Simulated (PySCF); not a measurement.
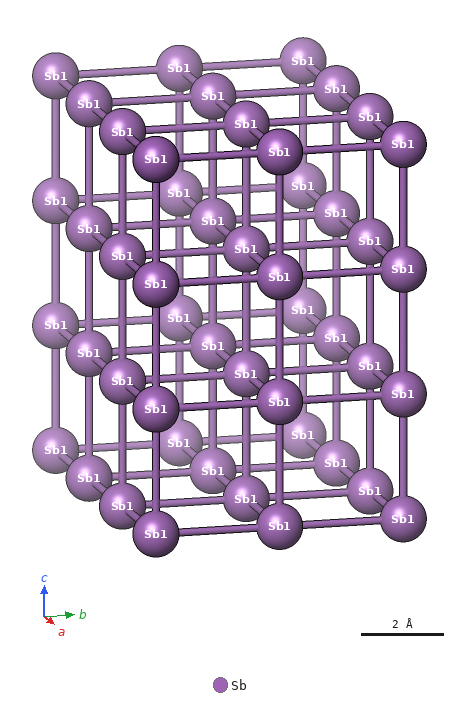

**Figure 1.** The structure as given in the input (ball-and-stick view of the cell of the calculation, repeated 3 × 2 × 3, seen slightly off an axis; atoms are numbered from 1 in the order of the input). An atom can appear more than once, as a periodic image.

**Electronic-structure run, with input and output: Sb**

Sb (Pm-3m, 1 atom in the cell), computed with Kohn-Sham DFT of a periodic cell in Gaussian orbitals, M06-L, DZVP-MOLOPT-SR/GTH-PBE (PySCF 2.14.0).

The structure derives from an entry of the Crystallography Open Database. The run did not end well. It belongs to a series of runs on one base structure; here: functional = M06-L.

Input file:
```python
import json
import numpy as np
from pyscf.pbc import gto, scf, dft, df

cell = gto.Cell()
cell.basis = 'DZVP-MOLOPT-SR-GTH-q5'
cell.pseudo = 'GTH-PBE-q5'
cell.fromfile('POSCAR', format='poscar')
cell.ke_cutoff = 50  # hartree
cell.exp_to_discard = 0.02
cell.precision = 1e-08
cell.space_group_symmetry = True
cell.symmorphic = False
cell.max_memory = 5880  # MB
cell.verbose = 4
cell.build()

res = {}
kpts = cell.make_kpts([8, 8, 8], space_group_symmetry=True, time_reversal_symmetry=True)
cell.space_group_symmetry = False  # the mesh holds the operations; no search on the supercells of the integral code
mf = dft.KRKS(cell, kpts, xc='MGGA_X_M06_L,MGGA_C_M06_L')
mf = mf.multigrid_numint()
mf = mf.smearing(sigma=0.00183747, method='fermi')  # hartree
mf.conv_tol = 1e-07
mf.max_cycle = 60

mf.kernel()
res.update(converged=bool(mf.converged), e_tot=mf.e_tot, nelec=cell.nelectron, nao=cell.nao, mesh=list(map(int, cell.mesh)), a=cell.lattice_vectors().tolist(), coords=cell.atom_coords().tolist(),
           mo_energy=[np.real(x).tolist() for x in mf.mo_energy], mo_occ=[np.real(x).tolist() for x in mf.mo_occ])
res.update(e_free=mf.e_free, e_zero=mf.e_zero)
res.update(kpts=kpts.kpts_scaled_ibz.tolist(), weights=kpts.weights_ibz.tolist())
res['parts'] = {k: float(np.real(v)) for k, v in mf.scf_summary.items() if np.isscalar(v)}
json.dump(res, open('results.json', 'w'))
if not mf.converged:
    raise SystemExit('SCF not converged')

print('levels (eV)')
for i, kp in enumerate(res['kpts'][:40]):
    print('k %7.4f %7.4f %7.4f  ' % tuple(kp), ' '.join('%.3f' % (x * 27.211386) for x in res['mo_energy'][i][:8]))

mf = mf.to_khf()  # unfold to the whole mesh
kpts = mf.kpts
# Mulliken populations
dm, s = np.asarray(mf.make_rdm1()), np.asarray(mf.get_ovlp())
sites = cell.aoslice_by_atom()[:, 2:]
tot = np.einsum('kij,kji->i', dm, s).real / len(kpts)
res['mulliken'] = [cell.atom_charge(i) - tot[a0:a1].sum() for i, (a0, a1) in enumerate(sites)]
print('Mulliken charges', np.round(res['mulliken'], 5))

scaled = np.array([[0.0, 0.0, 0.0], [0.0, 0.125, 0.0], [0.0, 0.25, 0.0], [0.0, 0.375, 0.0], [0.0, 0.5, 0.0], [0.125, 0.5, 0.0], [0.25, 0.5, 0.0], [0.375, 0.5, 0.0], [0.5, 0.5, 0.0], [0.428571, 0.428571, 0.0], [0.357143, 0.357143, 0.0], [0.285714, 0.285714, 0.0], [0.214286, 0.214286, 0.0], [0.142857, 0.142857, 0.0], [0.071429, 0.071429, 0.0], [0.0, 0.0, 0.0], [0.055556, 0.055556, 0.055556], [0.111111, 0.111111, 0.111111], [0.166667, 0.166667, 0.166667], [0.222222, 0.222222, 0.222222], [0.277778, 0.277778, 0.277778], [0.333333, 0.333333, 0.333333], [0.388889, 0.388889, 0.388889], [0.444444, 0.444444, 0.444444], [0.5, 0.5, 0.5], [0.4375, 0.5, 0.4375], [0.375, 0.5, 0.375], [0.3125, 0.5, 0.3125], [0.25, 0.5, 0.25], [0.1875, 0.5, 0.1875], [0.125, 0.5, 0.125], [0.0625, 0.5, 0.0625], [0.0, 0.5, 0.0], [0.5, 0.5, 0.0], [0.5, 0.5, 0.083333], [0.5, 0.5, 0.166667], [0.5, 0.5, 0.25], [0.5, 0.5, 0.333333], [0.5, 0.5, 0.416667], [0.5, 0.5, 0.5]])  # GXMGRX,MR
e_kn = mf.get_bands(cell.get_abs_kpts(scaled))[0]
res.update(band_k=np.asarray(scaled).tolist(), bands=np.asarray(e_kn).real.tolist())
for kp, e in zip(scaled, np.asarray(e_kn).real):
    print('k %7.4f %7.4f %7.4f  ' % tuple(kp), ' '.join('%8.3f' % (x * 27.211386) for x in e[:9]))
res['done'] = True
json.dump(res, open('results.json', 'w'))
```

File POSCAR:
```
Sb
1.0
    3.1600000000      0.0000000000      0.0000000000
    0.0000000000      3.1600000000      0.0000000000
    0.0000000000      0.0000000000      3.1600000000
Sb
1
Direct
    0.0000000000      0.0000000000      0.0000000000
```

Run as:
```bash
OMP_NUM_THREADS=4 python -u run.py > log
```

Output:
```
UserWarning: Electron number 5 and spin 0 are not consistent in cell

  warnings.warn('Electron number %d and spin %d are not consistent '
Discarded 0 diffused primitive functions, 0 contracted functions
time reversal: False
k-points in IBZ                         weights
  0:  0.000000,  0.000000,  0.000000    1/512
  1:  0.500000,  0.000000,  0.000000    3/512
  2:  0.500000,  0.500000,  0.000000    3/512
  3:  0.500000,  0.500000,  0.500000    1/512
  4:  0.625000,  0.000000,  0.000000    6/512
  5:  0.625000,  0.500000,  0.000000    12/512
  6:  0.625000,  0.500000,  0.500000    6/512
  7:  0.625000,  0.625000,  0.000000    12/512
  8:  0.625000,  0.625000,  0.500000    12/512
  9:  0.625000,  0.625000,  0.625000    8/512
 10:  0.750000,  0.000000,  0.000000    6/512
 11:  0.750000,  0.500000,  0.000000    12/512
 12:  0.750000,  0.500000,  0.500000    6/512
 13:  0.750000,  0.625000,  0.000000    24/512
 14:  0.750000,  0.625000,  0.500000    24/512
 15:  0.750000,  0.625000,  0.625000    24/512
 16:  0.750000,  0.750000,  0.000000    12/512
 17:  0.750000,  0.750000,  0.500000    12/512
 18:  0.750000,  0.750000,  0.625000    24/512
 19:  0.750000,  0.750000,  0.750000    8/512
 20:  0.875000,  0.000000,  0.000000    6/512
 21:  0.875000,  0.500000,  0.000000    12/512
 22:  0.875000,  0.500000,  0.500000    6/512
 23:  0.875000,  0.625000,  0.000000    24/512
 24:  0.875000,  0.625000,  0.500000    24/512
 25:  0.875000,  0.625000,  0.625000    24/512
 26:  0.875000,  0.750000,  0.000000    24/512
 27:  0.875000,  0.750000,  0.500000    24/512
 28:  0.875000,  0.750000,  0.625000    48/512
 29:  0.875000,  0.750000,  0.750000    24/512
 30:  0.875000,  0.875000,  0.000000    12/512
 31:  0.875000,  0.875000,  0.500000    12/512
 32:  0.875000,  0.875000,  0.625000    24/512
 33:  0.875000,  0.875000,  0.750000    24/512
 34:  0.875000,  0.875000,  0.875000    8/512

******** <class 'pyscf.pbc.scf.smearing.SmearingKsymAdaptedKRKS'> ********
method = SmearingKsymAdaptedKRKS
initial guess = minao
damping factor = 0
level_shift factor = 0
DIIS = <class 'pyscf.scf.diis.CDIIS'>
diis_start_cycle = 1
diis_space = 8
diis_damp = 0
SCF conv_tol = 1e-07
SCF conv_tol_grad = None
SCF max_cycles = 60
direct_scf = True
direct_scf_tol = 1e-13

******** PBC SCF flags ********
N kpts (BZ) = 512
N kpts (IBZ) = 35
Exchange divergence treatment (exxdiv) = ewald
    madelung (= occupied orbital energy shift) = 0.059392134760363924
    Total energy shift due to Ewald probe charge = -1/2 * Nelec*madelung = -0.148480336901
DF object = <pyscf.pbc.df.fft.FFTDF object>
XC functionals = MGGA_X_M06_L,MGGA_C_M06_L
small_rho_cutoff = 0
Uniform grid, mesh = [21 21 21]
Set gradient conv threshold to 0.000316228
nelec by numeric integration = 5.000000000000007
init E= -5.40659775802069
    sigma = 0.00183747  Optimized mu = 0.241640831756  entropy = 0.14474666257
nelec by numeric integration = 5.000000000013842
    Total E(T) = -5.49984460666901  Free energy = -5.50011057431908  E0 = -5.49997759049405
cycle= 1 E= -5.49984460666901  delta_E= -0.0932  |g|= 0.13  |ddm|= 11.3
    sigma = 0.00183747  Optimized mu = 0.224869006423  entropy = 0.146932070494
nelec by numeric integration = 5.000000000014092
    Total E(T) = -5.5003543671971  Free energy = -5.50062435046867  E0 = -5.50048935883289
cycle= 2 E= -5.5003543671971  delta_E= -0.00051  |g|= 0.0152  |ddm|= 0.949
    sigma = 0.00183747  Optimized mu = 0.226318914663  entropy = 0.148280925779
nelec by numeric integration = 5.000000000014161
    Total E(T) = -5.50036089542025  Free energy = -5.50063335717295  E0 = -5.5004971262966
cycle= 3 E= -5.50036089542025  delta_E= -6.53e-06  |g|= 0.0032  |ddm|= 0.116
    sigma = 0.00183747  Optimized mu = 0.226405448495  entropy = 0.148493662357
nelec by numeric integration = 5.000000000014171
    Total E(T) = -5.50036075088956  Free energy = -5.50063360353933  E0 = -5.50049717721444
cycle= 4 E= -5.50036075088956  delta_E= 1.45e-07  |g|= 0.00217  |ddm|= 0.0212
    sigma = 0.00183747  Optimized mu = 0.226413622533  entropy = 0.148494294482
nelec by numeric integration = 5.000000000014175
    Total E(T) = -5.50036101348286  Free energy = -5.50063386729414  E0 = -5.5004974403885
cycle= 5 E= -5.50036101348286  delta_E= -2.63e-07  |g|= 0.00605  |ddm|= 0.0206
    sigma = 0.00183747  Optimized mu = 0.226414554532  entropy = 0.148490968076
nelec by numeric integration = 5.000000000014171
    Total E(T) = -5.50036066280879  Free energy = -5.5006335105079  E0 = -5.50049708665835
cycle= 6 E= -5.50036066280879  delta_E= 3.51e-07  |g|= 0.00241  |ddm|= 0.0323
```

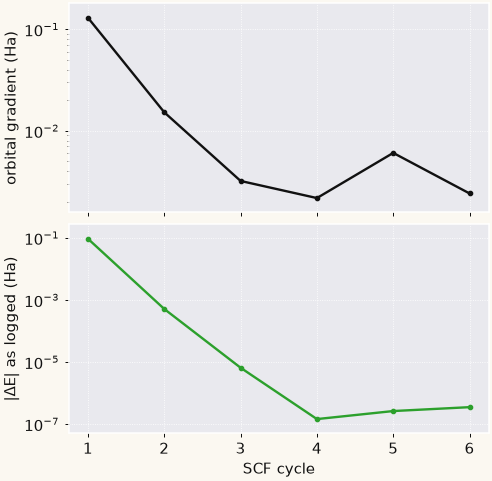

**Figure 2.** Convergence of the self-consistent field: orbital gradient and size of the energy change against the SCF cycle. The run ended after 6 cycles.

```
    sigma = 0.00183747  Optimized mu = 0.226410646135  entropy = 0.148489102326
```

Outcome:

| quantity | value |
| --- | --- |
| outcome | stopped at the time limit |
| space group (tolerance 0.01 Å) | Pm-3m (221) |
| hardware | 4 threads of Intel Xeon @ 2.50GHz (Skylake/Cascade Lake), 189 GiB of memory available, shared host |
| wall time | 18 min (CPU time 64 min) |
| peak memory | 5 GiB |

Diagnosis:

The run was cut off by its time limit, so the output is incomplete.
